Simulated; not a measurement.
# Run report: In$_{9}$As$_{10}$, single-point calculation (part 2 of 2)

The same run, continued: In$_{9}$As$_{10}$ (slab, 19 atoms in the cell); DFT PBEsol, scalar-relativistic, plane waves, PAW, no spin polarisation; cutoff 420 eV, 6×5×1 k-mesh, Gaussian smearing of 0.1 eV. The structure derives from an entry of the Crystallography Open Database. It belongs to a series of runs on one base structure; here: (2 1 0) slab cut from the bulk.

What the program printed, continued
```
  k-point 1: bands = ["-34.2702", "-34.2679", "-34.2619", "-34.2598", "-34.2574", "-34.2550", "-34.2385", "-34.2361", "-34.2324", "-34.2300", "-34.2159", "-34.2153", "-34.2125", "-34.2118", "-34.2073", "-34.2067", "-34.2023", "-34.2015", "-34.1983", "-34.1975", "-34.1823", "-34.1818", "-34.1806", "-34.1801", "-34.1771", "-34.1752", "-34.1733", "-34.1715", "-34.1711", "-34.1693", "-34.0855", "-34.0848", "-34.0752", "-34.0744", "-34.0151", "-34.0130", "-34.0100", "-34.0078", "-34.0015", "-34.0006",
      "-33.9857", "-33.9838", "-33.9628", "-33.9607", "-33.9587", "-33.9566", "-33.9537", "-33.9521", "-33.9332", "-33.9317", "-13.6443", "-13.6429", "-13.6090", "-13.5965", "-13.5886", "-13.5807", "-13.5751", "-13.5737", "-13.5582", "-13.5147", "-13.4940", "-13.4670", "-13.4588", "-13.4580", "-13.4567", "-13.4419", "-13.4324", "-13.4152", "-13.4065", "-13.4022", "-13.3942", "-13.3846", "-13.3788", "-13.3742", "-13.3703", "-13.3616", "-13.3535", "-13.3508", "-13.3472", "-13.3319",
      "-13.3265", "-13.2963", "-13.2934", "-13.2818", "-13.2796", "-13.2195", "-13.2164", "-13.2043", "-13.2021", "-13.1866", "-13.1844", "-13.1001", "-13.0979", "-13.0766", "-13.0745", "-10.6540", "-10.1808", "-9.5930", "-9.4254", "-9.1843", "-9.0293", "-8.8950", "-8.8310", "-8.5708", "-8.5509", "-4.8054", "-4.6897", "-4.6022", "-4.4261", "-4.1673", "-4.1304", "-3.4324", "-2.2786", "-2.0803", "-2.0444", "-2.0132", "-1.6838", "-1.6220", "-1.5933", "-1.5247",
      "-1.3132", "-1.2516", "-1.1188", "-1.0831", "-0.8144", "-0.6561", "-0.5383", "-0.0329", "0.0199", "0.2631", "0.3237", "0.5376", "0.5856", "0.8226", "1.0559", "1.5480", "1.8764", "2.8473", "3.0394", "3.2425", "3.4155", "3.5149", "3.6369", "3.7100", "3.8396", "3.9761", "4.0940", "4.2804", "4.4885", "4.6554", "4.6749", "4.8945", "5.1602", "5.4532", "5.5667", "5.6484", "5.6869", "5.7902", "5.8111", "5.9711",
      "6.0626"]
  k-point 2: bands = ["-34.2702", "-34.2679", "-34.2619", "-34.2598", "-34.2574", "-34.2550", "-34.2385", "-34.2361", "-34.2324", "-34.2300", "-34.2159", "-34.2153", "-34.2125", "-34.2118", "-34.2073", "-34.2067", "-34.2023", "-34.2015", "-34.1983", "-34.1975", "-34.1823", "-34.1818", "-34.1806", "-34.1801", "-34.1771", "-34.1752", "-34.1733", "-34.1715", "-34.1711", "-34.1693", "-34.0855", "-34.0848", "-34.0752", "-34.0744", "-34.0151", "-34.0130", "-34.0100", "-34.0078", "-34.0015", "-34.0006",
      "-33.9857", "-33.9838", "-33.9628", "-33.9607", "-33.9587", "-33.9566", "-33.9537", "-33.9521", "-33.9332", "-33.9317", "-13.6443", "-13.6428", "-13.6061", "-13.6018", "-13.5893", "-13.5770", "-13.5752", "-13.5740", "-13.5519", "-13.5266", "-13.4932", "-13.4750", "-13.4584", "-13.4577", "-13.4569", "-13.4467", "-13.4242", "-13.4136", "-13.4033", "-13.4003", "-13.3955", "-13.3813", "-13.3782", "-13.3764", "-13.3699", "-13.3591", "-13.3578", "-13.3559", "-13.3478", "-13.3324",
      "-13.3231", "-13.2962", "-13.2924", "-13.2816", "-13.2794", "-13.2221", "-13.2193", "-13.2025", "-13.2003", "-13.1854", "-13.1832", "-13.1000", "-13.0978", "-13.0763", "-13.0742", "-10.3600", "-9.9330", "-9.9186", "-9.5174", "-9.4007", "-9.0850", "-8.9079", "-8.8464", "-8.6464", "-8.6146", "-4.8485", "-4.6508", "-4.5512", "-4.2745", "-3.8005", "-3.6666", "-3.2646", "-2.8584", "-2.2256", "-2.0894", "-1.9592", "-1.5332", "-1.5081", "-1.4222", "-1.2940",
      "-1.2264", "-1.1903", "-1.1036", "-0.8545", "-0.7913", "-0.6921", "-0.4828", "-0.3363", "-0.1623", "0.2152", "0.2552", "0.3722", "0.4635", "0.7768", "0.9302", "1.6928", "1.8646", "2.7413", "2.9135", "3.1571", "3.2665", "3.3929", "3.4568", "3.6017", "3.6572", "3.7456", "3.7521", "3.9524", "4.0737", "4.3384", "4.4412", "4.7112", "5.0272", "5.0791", "5.3447", "5.7258", "5.9642", "5.9954", "6.0735", "6.1630",
      "6.2847"]
  k-point 15: bands = ["-34.2702", "-34.2679", "-34.2619", "-34.2598", "-34.2574", "-34.2550", "-34.2385", "-34.2361", "-34.2324", "-34.2300", "-34.2159", "-34.2153", "-34.2125", "-34.2118", "-34.2073", "-34.2067", "-34.2023", "-34.2015", "-34.1983", "-34.1975", "-34.1823", "-34.1818", "-34.1806", "-34.1801", "-34.1771", "-34.1752", "-34.1733", "-34.1715", "-34.1711", "-34.1693", "-34.0855", "-34.0848", "-34.0752", "-34.0744", "-34.0151", "-34.0130", "-34.0100", "-34.0078", "-34.0015", "-34.0006",
      "-33.9857", "-33.9838", "-33.9628", "-33.9607", "-33.9587", "-33.9566", "-33.9537", "-33.9521", "-33.9332", "-33.9317", "-13.6350", "-13.6336", "-13.5943", "-13.5909", "-13.5825", "-13.5763", "-13.5745", "-13.5700", "-13.5457", "-13.5306", "-13.4884", "-13.4868", "-13.4571", "-13.4555", "-13.4520", "-13.4509", "-13.4245", "-13.4217", "-13.4178", "-13.4096", "-13.4045", "-13.3951", "-13.3925", "-13.3849", "-13.3826", "-13.3547", "-13.3515", "-13.3504", "-13.3448", "-13.3266",
      "-13.3252", "-13.2961", "-13.2943", "-13.2828", "-13.2801", "-13.2234", "-13.2194", "-13.2061", "-13.2053", "-13.1921", "-13.1907", "-13.0994", "-13.0970", "-13.0759", "-13.0738", "-9.9800", "-9.8093", "-9.6662", "-9.5282", "-9.4487", "-9.2756", "-9.1368", "-9.0272", "-8.7083", "-8.5618", "-4.7135", "-4.5601", "-4.5082", "-4.4132", "-4.2527", "-3.9467", "-3.7022", "-3.5580", "-3.1347", "-2.1127", "-1.8997", "-1.7014", "-1.5434", "-1.2056", "-1.0834",
      "-0.9299", "-0.7343", "-0.6506", "-0.5444", "-0.4799", "-0.3789", "-0.2968", "-0.1940", "-0.0736", "0.1158", "0.3099", "0.4254", "0.4920", "0.8758", "0.9683", "1.5168", "1.7178", "2.5690", "2.8714", "3.2874", "3.4463", "3.5887", "3.6961", "3.9482", "4.1929", "4.5763", "4.7750", "5.0369", "5.1403", "5.3055", "5.3546", "5.4226", "5.5276", "5.6136", "5.6918", "5.7825", "5.8676", "5.9377", "6.0422", "6.2080",
      "6.2758"]
```

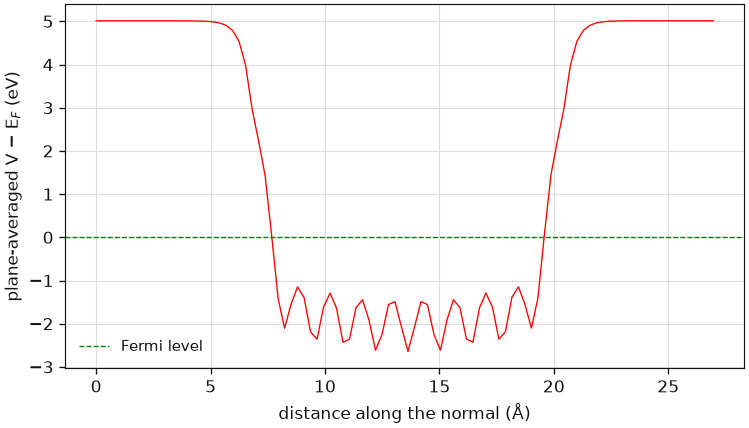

**Figure 1.** Plane average of the electrostatic potential energy of an electron across the cell, from the Fermi level. The vacuum level lies 5.01 eV above the Fermi level.

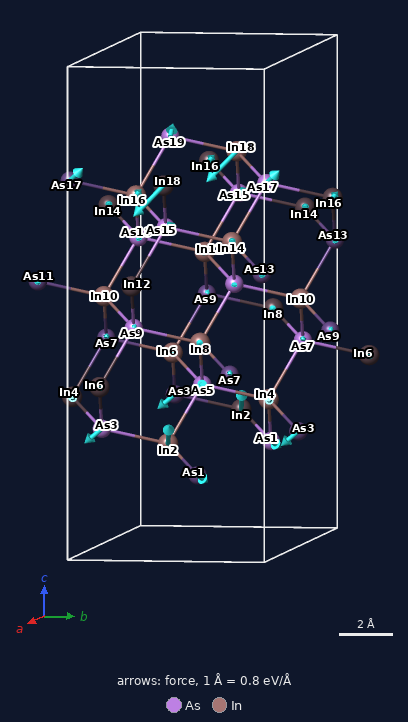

**Figure 2.** Forces on the atoms as teal arrows (ball-and-stick view of the cell of the calculation, with the vacuum cut short, seen slightly off an axis; neighbours outside the cell are drawn fainter; atoms are numbered from 1 in the order of the input); the smallest are left out. The largest act on In2, In18 (1.39 eV/Å); As3, As17 (0.74 eV/Å); As1, As19 (0.55 eV/Å). The geometry is not a stationary point of this energy.

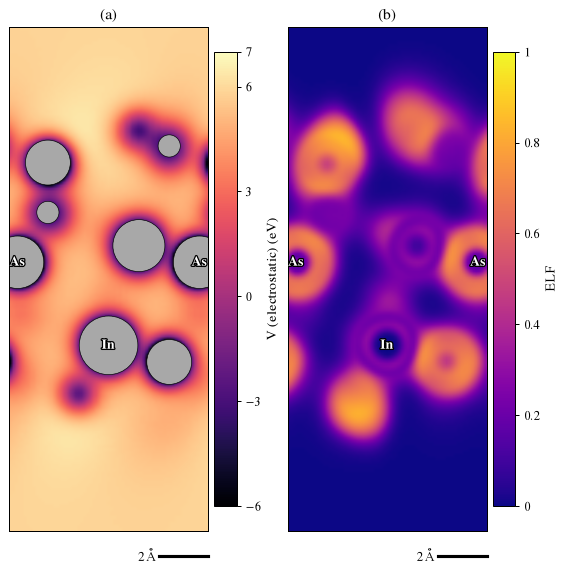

**Figure 3.** (a) electrostatic potential (local pseudopotential plus Hartree) felt by an electron; (b) electron localisation function on the (11̄0) plane of the calculation cell, a cut from vacuum to vacuum. Grey discs, where drawn, cover atomic cores. The section cuts through In and As sites. Core electrons are frozen (PAW), so the fields are smoothed inside the atomic spheres.

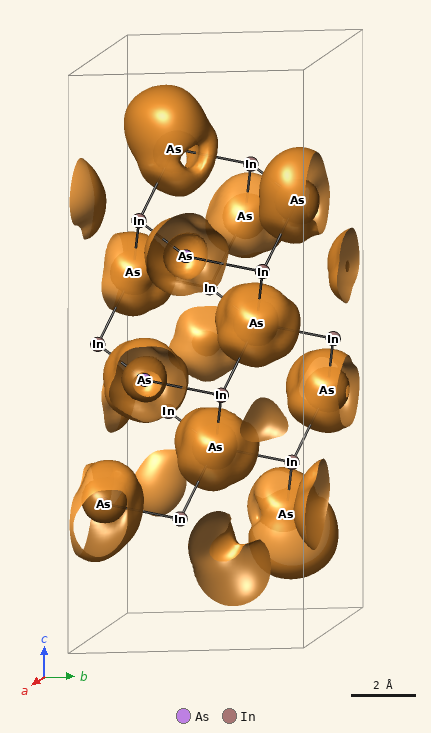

**Figure 4.** Isosurface of the electron localisation function at 0.6 (orange), seen slightly off an axis. Core shells and regions of very low density are left out. Sticks mark near contacts. Values along the shortest contacts: In–As (2.64 Å): the ELF is about 0.55 at the midpoint.

The run was set up as follows.

The input
```yaml
crystal:
  lattice:
    - [6.0874659231, 0.0, 0.0]
    - [-3.0437329616, 6.8059938074, 0.0]
    - [0.0, 0.0, 27.2507888533]
  atoms:
    - { symbol: As, position: [0.1, 0.7, 0.2752213905] }
    - { symbol: In, position: [0.7, 0.4, 0.3001967915] }
    - { symbol: As, position: [0.8, 0.1, 0.3251721926] }
    - { symbol: In, position: [0.4, 0.8, 0.3501475937] }
    - { symbol: As, position: [0.5, 0.5, 0.3751229947] }
    - { symbol: In, position: [0.1, 0.2, 0.4000983958] }
    - { symbol: As, position: [0.2, 0.9, 0.4250737968] }
    - { symbol: In, position: [0.8, 0.6, 0.4500491979] }
    - { symbol: As, position: [0.9, 0.3, 0.4750245989] }
    - { symbol: In, position: [0.5, 0.0, 0.5] }
    - { symbol: As, position: [0.6, 0.7, 0.5249754011] }
    - { symbol: In, position: [0.2, 0.4, 0.5499508021] }
    - { symbol: As, position: [0.3, 0.1, 0.5749262032] }
    - { symbol: In, position: [0.9, 0.8, 0.5999016042] }
    - { symbol: As, position: [0.0, 0.5, 0.6248770053] }
    - { symbol: In, position: [0.6, 0.2, 0.6498524063] }
    - { symbol: As, position: [0.7, 0.9, 0.6748278074] }
    - { symbol: In, position: [0.3, 0.6, 0.6998032085] }
    - { symbol: As, position: [0.4, 0.3, 0.7247786095] }
basis:
  ecutwfc: 420
kpoints:
  mp_grid: { grid: [6, 5, 1] }
hamiltonian:
  xc: pbesol
scf:
  occupations: { method: gaussian, width: 0.1 }
output:
  forces: true
  stress: true
  eigenvalues: true
  write_density: true
  write_potential: true
  elf: true
  volumetric_format: npy
efield:
  axis: 3
  dipole_correction: true
  ramp_width: 0.04
```

Launch command:
```bash
dft run input.yaml --threads 4 --pin off --max-ram 10240MiB --backend cpu --events-out ev --progress --plain --runs-dir out
```

Results in brief

| quantity | value |
| --- | --- |
| outcome | converged |
| electrons treated | 267 |
| free energy | −97855.8603 eV |
| work function, top face | 5.01 eV |
| work function, bottom face | 5.01 eV |
| Fermi energy | 0.850 eV |
| gap on the k-point mesh | none (metallic) |
| work function (upper face) | 5.01 eV |
| largest force (length of the vector) | 1.387 eV/Å |
| hardware | 4 threads of Intel Xeon @ 2.50GHz (Skylake/Cascade Lake), 32 GiB of memory available, shared host |
| wall time | 1.8 min (CPU time 7.1 min) |
| peak memory | 4.6 GiB |

Notes

Warnings of the run: the exchange-correlation potential is rough where the density is thin.
